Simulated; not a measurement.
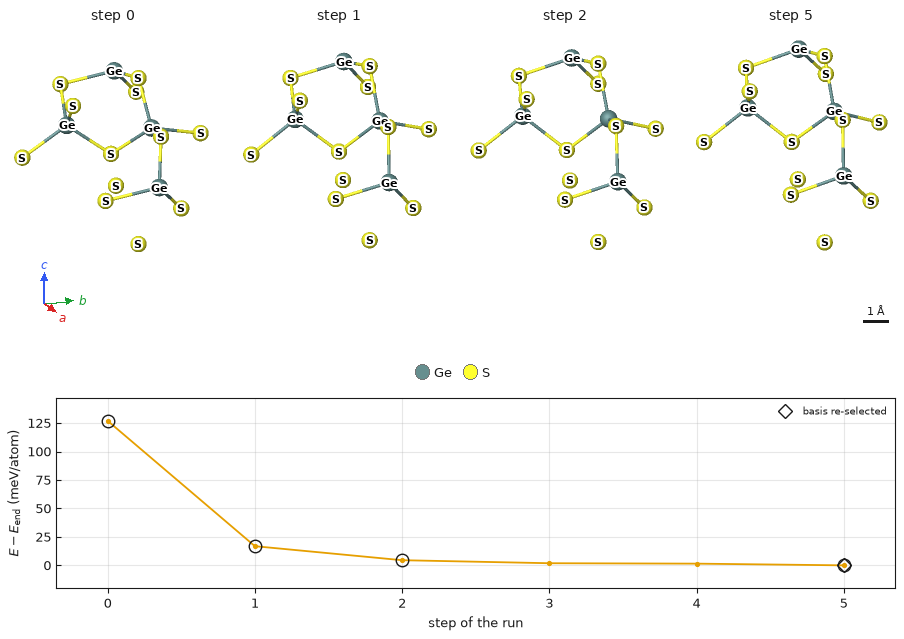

Frames of a relaxation of a crystal of GeS2 (set up in Fdd2) (coarse preliminary run), marked on the history of the run. A ball-and-stick model of the atoms within 4.2 Å of the atom that moves most (axes of the conventional cell (4 times the calculation's cell)), seen slightly off an axis. Lengths and directions refer to the drawn axes.

Theory: DFT PBE, scalar-relativistic, plane waves, PAW.

Input file:
```yaml
crystal:
  lattice:
    - [0.0, 11.17, 3.43]
    - [5.83, 0.0, 3.43]
    - [5.83, 11.17, 0.0]
  atoms:
    - { symbol: Ge, position: [0.0, 0.0, 0.0] }
    - { symbol: Ge, position: [0.25, 0.25, 0.25] }
    - { symbol: Ge, position: [0.014, 0.986, 0.264] }
    - { symbol: Ge, position: [0.986, 0.014, 0.736] }
    - { symbol: Ge, position: [0.514, 0.986, 0.264] }
    - { symbol: Ge, position: [0.986, 0.514, 0.236] }
    - { symbol: S, position: [0.241, 0.125, 0.919] }
    - { symbol: S, position: [0.125, 0.241, 0.715] }
    - { symbol: S, position: [0.535, 0.331, 0.125] }
    - { symbol: S, position: [0.331, 0.535, 0.009] }
    - { symbol: S, position: [0.651, 0.983, 0.321] }
    - { symbol: S, position: [0.983, 0.651, 0.045] }
    - { symbol: S, position: [0.205, 0.929, 0.267] }
    - { symbol: S, position: [0.929, 0.205, 0.599] }
    - { symbol: S, position: [0.785, 0.659, 0.465] }
    - { symbol: S, position: [0.659, 0.785, 0.091] }
    - { symbol: S, position: [0.159, 0.785, 0.591] }
    - { symbol: S, position: [0.785, 0.159, 0.465] }
basis:
  ecutwfc: 420
kpoints:
  mp_grid: { grid: [4, 4, 4] }
hamiltonian:
  xc: pbe
scf:
  occupations: { method: gaussian, width: 0.1 }
output:
  forces: true
  stress: true
  eigenvalues: true
relax:
  adjacent_minimum: "off"
  f_tol: 0.05
  max_steps: 80
  cell: { stress_tol: 0.5 }
```

Run as
```bash
dft run input.yaml --threads 4 --pin off --max-ram 10240MiB --backend cpu --events-out ev --progress --plain --runs-dir out
```

**What happens along the run?**

The largest moves relative to the cell, 0.33 Å, are those of S7, S8, S9 and S10. S10 goes along [3 −1 1]. By element the largest moves are S 0.33 Å, Ge 0.10 Å. The volume changes by +14.7 %, with a 11.660 → 11.593 Å (−0.6 %), b 22.340 → 22.944 Å (+2.7 %), c 6.860 → 7.706 Å (+12.3 %). Near-neighbour distances that change, for instance: Ge3–S15 2.067 → 2.254 Å, Ge3–S7 2.181 → 2.253 Å, Ge2–S13 2.194 → 2.254 Å, Ge2–S10 2.199 → 2.254 Å. Bond angles that change, for instance: S7–Ge3–S15 104.1° → 113.3°, S9–Ge2–S10 110.4° → 102.4°, S7–Ge3–S18 120.5° → 112.8°. The space group stays Fdd2 (No. 43). Over 4 accepted moves (5 points after the start) the energy falls by 127 meV per atom. The largest force component goes from 3.2 to 0.02 eV/Å. The pressure goes from 7.92 to 0.08 GPa. At 1 point the geometry stayed and the basis and grid were re-selected for the new cell (energy shift of 1.5 meV per atom at most each time). From step 0 to 1: S atoms move most (0.16 Å), volume +7.2 %, energy −110 meV per atom. From step 1 to 2: S atoms move most (0.21 Å), volume +4.6 %, energy −12.3 meV per atom. From step 2 to 5: S atoms move most (0.17 Å), volume +2.3 %, energy −4.5 meV per atom.

Timing: the PBE cell relaxation behind this (18 atoms in its input) needed 2.4 min of wall time on 4 threads of Intel Xeon at 2.7 GHz, with a peak memory of 1.7 GiB. The host was shared with other jobs. The program was a development build.
